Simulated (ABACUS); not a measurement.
**Run report: GaAs, geometry relaxation (part 1 of 2)**

System: GaAs (F-43m, 2 atoms in the cell).
Method: Kohn-Sham DFT of a periodic cell, PBE, PseudoDojo NC SR 0.5 PBE stringent, no spin polarisation (ABACUS 3.10.1).

The structure derives from an entry of the Crystallography Open Database.

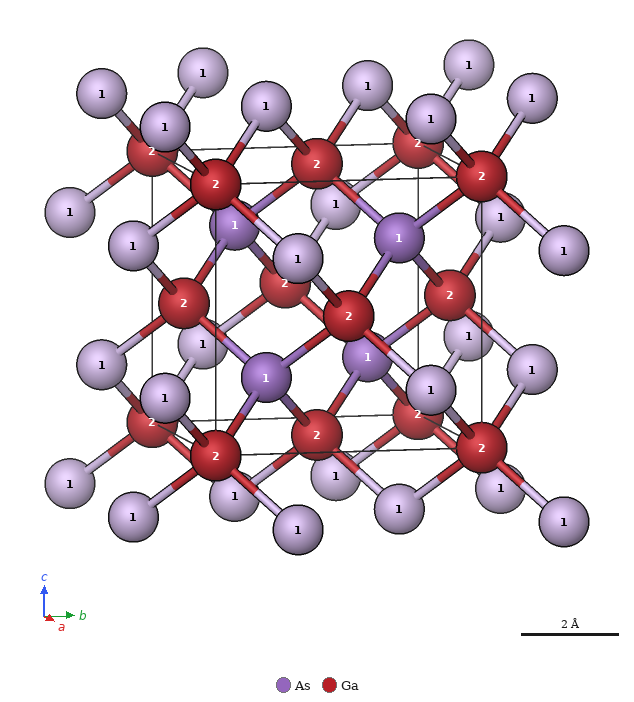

Figure 1. The structure as given in the input (ball-and-stick view of the cell 4 times as large as that of the calculation, set on its symmetry axes, seen slightly off an axis; neighbours outside the cell are drawn fainter; atoms are numbered from 1 in the order of the input). Near neighbours in the crystal (not all of them lie inside the picture): As has 4 Ga at 2.45 Å; Ga has 4 As at 2.45 Å.

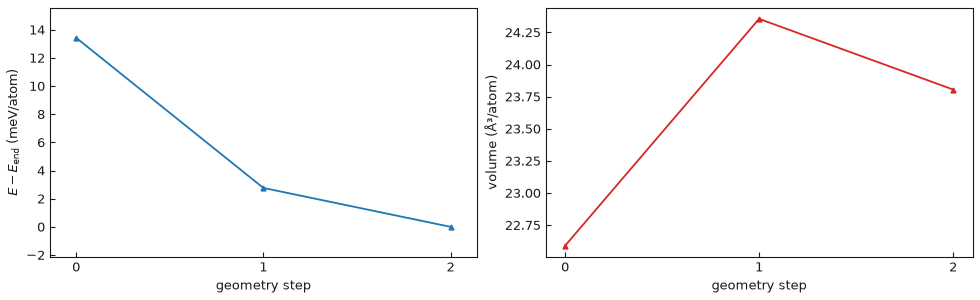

Figure 2. Progress of the relaxation, step by step (steps are counted from 0).

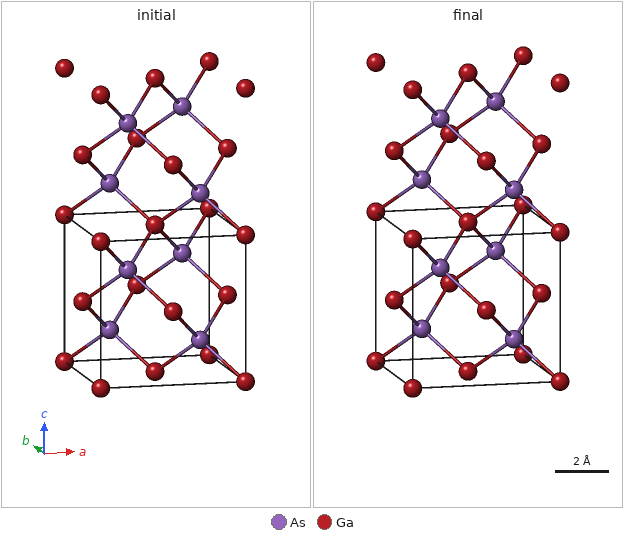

Figure 3. Before (left) and after (right) the relaxation, at one scale (ball-and-stick view of the cell 4 times as large as that of the calculation, set on its symmetry axes, repeated 1 × 1 × 2, seen slightly off an axis). Over 2 geometry steps the energy falls by 13.4 meV per atom. All forces vanish by symmetry, so only the cell relaxes. Pressure: 3.60 GPa at the start and 0.06 GPa at the end. No atom moves by more than 0.005 Å relative to the cell. The drawn cell changes as follows: a = b = c 5.654 → 5.753 Å (+1.8 %); the volume changes by +5.4 %. Distances before and after: As1–Ga2 2.448 → 2.491 Å. The space group stays F-43m (No. 216). (Atoms are counted from 1 in the order of the input.)

The input and output of the run follow.

**Input**
```
INPUT_PARAMETERS
suffix              GaAs
calculation         cell-relax
basis_type          lcao
pseudo_dir          ./
orbital_dir         ./
latname             fcc
symmetry            1
dft_functional      pbe
ecutwfc             114
pseudo_rcut         10
nspin               1
nbands              27
ks_solver           genelpa
smearing_method     fd
smearing_sigma      0.00367493
scf_thr             1e-07
scf_nmax            100
mixing_type         broyden
mixing_beta         0.7
cal_force           1
cal_stress          1
out_mul             1
relax_nmax          60
force_thr_ev        0.01
relax_method        cg
out_stru            1
stress_thr          1
```

**File STRU**
```
ATOMIC_SPECIES
As 74.9216 As.upf
Ga 69.7230 Ga.upf

NUMERICAL_ORBITAL
As_confined-atom_7au_4s4p3d1f.orb
Ga_confined-atom_8au_4s4p3d1f.orb

LATTICE_CONSTANT
10.6839445908

ATOMIC_POSITIONS
Direct

As
0.0
1
0.2500000000 0.2500000000 0.2500000000 1 1 1

Ga
0.0
1
0.0000000000 0.0000000000 0.0000000000 1 1 1
```

**File KPT**
```
K_POINTS
0
Gamma
7 7 7 0 0 0
```

Launched with:
```bash
OMP_NUM_THREADS=1 mpirun -np 4 abacus > log
```

**The program's output**
```
ABACUS v3.10.1

               Atomic-orbital Based Ab-initio Computation at UStc

 ------------------------------------------------------------------------------------

 READING GENERAL INFORMATION
                           global_out_dir = OUT.GaAs/
                           global_in_card = INPUT
                               pseudo_dir = ./
                              orbital_dir = ./
                                    DSIZE = 4
                                    GSIZE = 1

 READING UNITCELL INFORMATION
                                    ntype = 2
                  lattice constant (Bohr) = 10.6839
              lattice constant (Angstrom) = 5.6537

 READING ATOM TYPE 1
                               atom label = As
                      L=0, number of zeta = 4
                      L=1, number of zeta = 4
                      L=2, number of zeta = 3
                      L=3, number of zeta = 1
             number of atom for this type = 1

 READING ATOM TYPE 2
                               atom label = Ga
                      L=0, number of zeta = 4
                      L=1, number of zeta = 4
                      L=2, number of zeta = 3
                      L=3, number of zeta = 1
             number of atom for this type = 1

                        TOTAL ATOM NUMBER = 2
DIRECT COORDINATES
    atom                   x                   y                   z     mag                  vx                  vy                  vz
taud_As1            0.2500000000        0.2500000000        0.2500000000  0.0000        0.0000000000        0.0000000000        0.0000000000
taud_Ga1            0.0000000000        0.0000000000        0.0000000000  0.0000        0.0000000000        0.0000000000        0.0000000000

                          Volume (Bohr^3) = 304.884
                             Volume (A^3) = 45.1791

 Lattice vectors: (Cartesian coordinate: in unit of a_0)
                 -0.5                  +0                +0.5
                   +0                +0.5                +0.5
                 -0.5                +0.5                  +0
 Reciprocal vectors: (Cartesian coordinate: in unit of 2 pi/a_0)
                   -1                  -1                  +1
                   +1                  +1                  +1
                   -1                  +1                  -1
 The esolver type has been set to : ksdft_lcao

                PAO radial cut off (Bohr) = 10

 Read in pseudopotential file is As.upf
                     pseudopotential type = NC
          exchange-correlation functional = PBE
                 nonlocal core correction = 1
                        valence electrons = 23
                                     lmax = 2
                           number of zeta = 5
                     number of projectors = 6
                           L of projector = 0
                           L of projector = 0
                           L of projector = 1
                           L of projector = 1
                           L of projector = 2
                           L of projector = 2
                PAO radial cut off (Bohr) = 10

 Read in pseudopotential file is Ga.upf
                     pseudopotential type = NC
          exchange-correlation functional = PBE
                 nonlocal core correction = 1
                        valence electrons = 21
                                     lmax = 2
                           number of zeta = 5
                     number of projectors = 6
                           L of projector = 0
                           L of projector = 0
                           L of projector = 1
                           L of projector = 1
                           L of projector = 2
                           L of projector = 2
     initial pseudo atomic orbital number = 26

 SETUP THE ELECTRONS NUMBER
            electron number of element As = 23
      total electron number of element As = 23
            electron number of element Ga = 21
      total electron number of element Ga = 21
            AUTOSET number of electrons:  = 44
                           occupied bands = 22
                                   NLOCAL = 76
                                   NBANDS = 27
                                   NBANDS = 27
                                   NLOCAL = 76

%%%%%%%%%%%%%%%%%%%%%%%%%%%%%%%%%%%%%%%%%%%%%%%%%%%%%%%%%%%%%%%%%%%%%%%%%%%%%%%%%%%%%%%%%%%%%%%%%%%%%%%%%%
 Warning: the number of valence electrons in pseudopotential > 5 for As: [Ar] 3d10 4s2 4p3
 Warning: the number of valence electrons in pseudopotential > 3 for Ga: [Ar] 3d10 4s2 4p1
 Pseudopotentials with additional electrons can yield (more) accurate outcomes, but may be less efficient.
 If you're confident that your chosen pseudopotential is appropriate, you can safely ignore this warning.
%%%%%%%%%%%%%%%%%%%%%%%%%%%%%%%%%%%%%%%%%%%%%%%%%%%%%%%%%%%%%%%%%%%%%%%%%%%%%%%%%%%%%%%%%%%%%%%%%%%%%%%%%%

 SETUP THE PLANE WAVE BASIS
 energy cutoff for charge/potential (unit:Ry) = 456
            fft grid for charge/potential = [ 54, 54, 54 ]
                        fft grid division = [ 2, 2, 2 ]
        big fft grid for charge/potential = [ 27, 27, 27 ]
                                     nbxx = 5103
                                     nrxx = 40824

 SETUP PLANE WAVES FOR CHARGE/POTENTIAL
                    number of plane waves = 50237
                         number of sticks = 1789

 PARALLEL PW FOR CHARGE/POTENTIAL
     PROC   COLUMNS(POT)             PW
        1            447          12558
        2            447          12558
        3            448          12563
        4            447          12558
 --------------- sum -------------------
        4           1789          50237
                            number of |g| = 441
                                  max |g| = 1316
                                  min |g| = 3

----------- Double Check Mixing Parameters Begin ------------
mixing_type: broyden
mixing_beta: 0.7
mixing_gg0: 1
mixing_gg0_min: 0.1
mixing_ndim: 8
----------- Double Check Mixing Parameters End ------------

 LATTICE VECTORS: (CARTESIAN COORDINATE: IN UNIT OF A0)
                 -0.5                  +0                +0.5
                   +0                +0.5                +0.5
                 -0.5                +0.5                  +0
                       right hand lattice = 1
                                   NORM_A = 0.707107
                                   NORM_B = 0.707107
                                   NORM_C = 0.707107
                           ALPHA (DEGREE) = 60
                           BETA  (DEGREE) = 60
                           GAMMA (DEGREE) = 60

 The lattice vectors have been changed (STRU_SIMPLE.cif)

(for optimal symmetric configuration:)
                             BRAVAIS TYPE = 3
                     BRAVAIS LATTICE NAME = 03. Cubic F (face-centered)
                                    ibrav = 3
                                    IBRAV = 3
                                  BRAVAIS = FACE CENTERED CUBIC
                       LATTICE CONSTANT A = 1
Original cell was already a primitive cell.
                        ROTATION MATRICES = 48
              PURE POINT GROUP OPERATIONS = 24
                   SPACE GROUP OPERATIONS = 24
                                       C2 = 3
                                       C3 = 8
                                       C4 = 0
                                       C6 = 0
                                       S1 = 6
                                       S3 = 0
                                       S4 = 6
                                       S6 = 0
                              POINT GROUP = T_d
                                       C2 = 3
                                       C3 = 8
                                       C4 = 0
                                       C6 = 0
                                       S1 = 6
                                       S3 = 0
                                       S4 = 6
                                       S6 = 0
               POINT GROUP IN SPACE GROUP = T_d

 SETUP K-POINTS
                                    nspin = 1
                   Input type of k points = Monkhorst-Pack(Gamma)
                                   nkstot = 343
                       right hand lattice = 1
(for reciprocal lattice: )
                             BRAVAIS TYPE = 2
                     BRAVAIS LATTICE NAME = 02. Cubic I (body-centered)
                                    ibrav = 2
                       right hand lattice = 1
(for k-lattice: )
                             BRAVAIS TYPE = 2
                     BRAVAIS LATTICE NAME = 02. Cubic I (body-centered)
                                    ibrav = 2
                       right hand lattice = 1
                        ROTATION MATRICES = 48
                               nkstot_ibz = 20
K-POINTS REDUCTION ACCORDING TO SYMMETRY
     IBZ    DIRECT_X    DIRECT_Y    DIRECT_Z  WEIGHT  ibz2bz
       1  0.00000000  0.00000000  0.00000000  0.0029       0
       2  0.14285714  0.14285714  0.14285714  0.0233       1
       3  0.28571429  0.28571429  0.28571429  0.0233       2
       4  0.42857143  0.42857143  0.42857143  0.0233       3
       5  0.14285714  0.14285714  0.00000000  0.0175       8
       6  0.28571429  0.14285714  0.28571429  0.0700       9
       7  0.42857143  0.28571429  0.42857143  0.0700      10
       8 -0.42857143  0.42857143  0.42857143  0.0700      11
       9  0.42857143  0.28571429  0.28571429  0.0700      12
      10  0.28571429  0.14285714  0.14285714  0.0350      13
      11  0.28571429  0.28571429  0.00000000  0.0175      16
      12  0.42857143  0.42857143  0.14285714  0.0700      17
      13 -0.28571429  0.42857143  0.42857143  0.0700      18
      14 -0.42857143  0.28571429  0.28571429  0.0350      19
      15  0.42857143  0.42857143  0.00000000  0.0175      24
      16 -0.14285714  0.42857143  0.42857143  0.0350      25
      17  0.42857143  0.28571429  0.14285714  0.0700      66
      18 -0.42857143  0.42857143  0.28571429  0.1399      67
      19 -0.42857143  0.42857143  0.14285714  0.0700      74
      20 -0.28571429  0.42857143  0.28571429  0.0700      75

                               nkstot now = 20
[... K-POINTS DIRECT COORDINATES: 20 rows ...]

           k-point number in this process = 20
       minimum distributed K point number = 20
[... stars of the k points ...]

[... K-POINTS CARTESIAN COORDINATES: 20 rows ...]

[... K-POINTS DIRECT COORDINATES: 20 rows ...]

 SETUP PLANE WAVES FOR WAVE FUNCTIONS
     energy cutoff for wavefunc (unit:Ry) = 114
              fft grid for wave functions = [ 54, 54, 54 ]
                    number of plane waves = 7799
                         number of sticks = 511

 PARALLEL PW FOR WAVE FUNCTIONS
     PROC   COLUMNS(POT)             PW
        1            128           1950
        2            128           1951
        3            128           1951
        4            127           1947
 --------------- sum -------------------
        4            511           7799

 SET NONLOCAL PSEUDOPOTENTIAL PROJECTORS
 SET NONLOCAL PSEUDOPOTENTIAL PROJECTORS
 max number of nonlocal projetors among all species is 6

 -------------------------------------------
 STEP OF RELAXATION : 1
 -------------------------------------------

 SETUP SEARCHING RADIUS FOR PROGRAM TO SEARCH ADJACENT ATOMS
                  longest orb rcut (Bohr) = 8
   longest nonlocal projector rcut (Bohr) = 1.62
                     search radius (Bohr) = 19.2
              searching radius is (Bohr)) = 19.2
         searching radius unit is (Bohr)) = 10.7
                         PeriodicBoundary = 1
                        Radius(unit:lat0) = 1.8
                                   glayer = [ 5, 5, 5 ]
                             glayer_minus = [ 4, 4, 4 ]

Find the coordinate range of the input atom(unit:lat0).
                                  min_tau = [ -4.25, -4, -4 ]
                                  max_tau = [ 4, 4.25, 4.25 ]
                                BoxNumber = [ 9, 9, 9 ]

 SETUP EXTENDED REAL SPACE GRID FOR GRID INTEGRATION
                          real space grid = [ 54, 54, 54 ]
                 big cell numbers in grid = [ 27, 27, 27 ]
             meshcell numbers in big cell = [ 2, 2, 2 ]
                        extended fft grid = [ 36, 36, 36 ]
                dimension of extened grid = [ 100, 100, 100 ]
                            UnitCellTotal = 125
              Atom number in sub-FFT-grid = 2
    Local orbitals number in sub-FFT-grid = 76
                                ParaV.nnr = 97470
                                 init_chg = atomic

 LCAO ALGORITHM --------------- ION=   1  ELEC=   1--------------------------------

 Density error is 0.0246860783045
----------------------------------------------------------
     Energy           Rydberg                 eV
----------------------------------------------------------
 E_KohnSham     -1107.1988823990     -15064.2136198586
 E_Harris       -1107.0915303551     -15062.7530203689
 E_Fermi        0.7170808933         9.7563860762
----------------------------------------------------------

 LCAO ALGORITHM --------------- ION=   1  ELEC=   2--------------------------------

 Density error is 0.00878830173611
----------------------------------------------------------
     Energy           Rydberg                 eV
----------------------------------------------------------
 E_KohnSham     -1107.2063638008     -15064.3154095524
 E_Harris       -1106.6131201218     -15056.2439152152
 E_Fermi        0.7372813398         10.0312272508
----------------------------------------------------------

 LCAO ALGORITHM --------------- ION=   1  ELEC=   3--------------------------------

 Density error is 0.00332634557118
----------------------------------------------------------
     Energy           Rydberg                 eV
----------------------------------------------------------
 E_KohnSham     -1107.2073859459     -15064.3293165497
 E_Harris       -1107.1668642828     -15063.7779910389
 E_Fermi        0.7392543691         10.0580716918
----------------------------------------------------------

 LCAO ALGORITHM --------------- ION=   1  ELEC=   4--------------------------------

 Density error is 0.000500096958043
----------------------------------------------------------
     Energy           Rydberg                 eV
----------------------------------------------------------
 E_KohnSham     -1107.2074446732     -15064.3301155752
 E_Harris       -1107.1666789922     -15063.7754700307
 E_Fermi        0.7423943037         10.1007926928
----------------------------------------------------------

 LCAO ALGORITHM --------------- ION=   1  ELEC=   5--------------------------------

 Density error is 0.000125522031058
----------------------------------------------------------
     Energy           Rydberg                 eV
```
